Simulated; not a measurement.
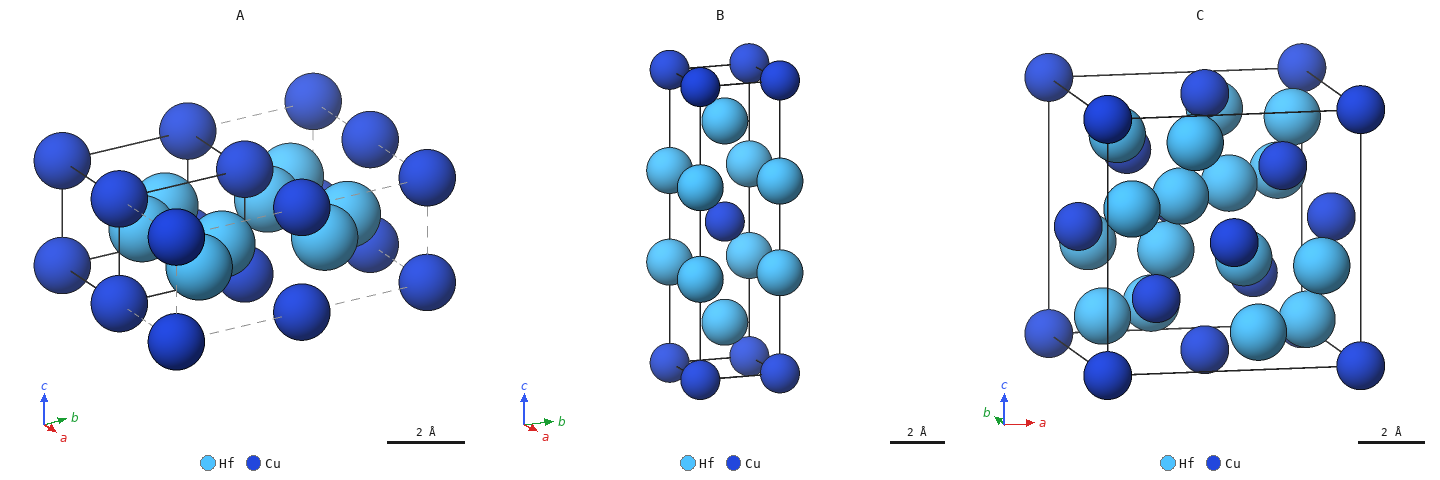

Three structures of Hf$_{2}$Cu, each relaxed to rest (conventional cells in solid outline, small ones repeated, each panel with its own scale). Method: DFT PBE, scalar-relativistic, plane waves, PAW, without spin polarisation.

> What are the structures shown?

A: AlB₂ type, P6/mmm; B: 6 atoms a cell on a body-centred tetragonal lattice, I4/mmm; C: cubic Laves phase (C15, MgCu₂ type), Fd-3m.

> Which of these is lowest in energy, and how far above it do the others lie?

B, then A (+657 meV/atom) and C (+887 meV/atom), energies at zero smearing.

> Collect the results in a table.

| panel | structure | E − E(lowest) (meV/atom) | volume (Å³/atom) | gap (eV) |
| --- | --- | --- | --- | --- |
| B | I4/mmm | 0 | 18.9 | metal |
| A | P6/mmm | 657 | 18.9 | metal |
| C | Fd-3m | 887 | 20.8 | metal |

Some of these may be structure types tried for this composition rather than known phases, and the most stable form need not be among them. Gaps are taken on the k-mesh or band path of each run.

Run times: 3 timed runs behind this (PBE cell relaxation; inputs of 3 to 6 atoms) needed 84 s to 4.1 min of wall time each, on one thread of Arm Neoverse V2 or Intel Xeon Platinum 8488C (Sapphire Rapids). The hosts were shared, so the times are rough. The program was a development build.
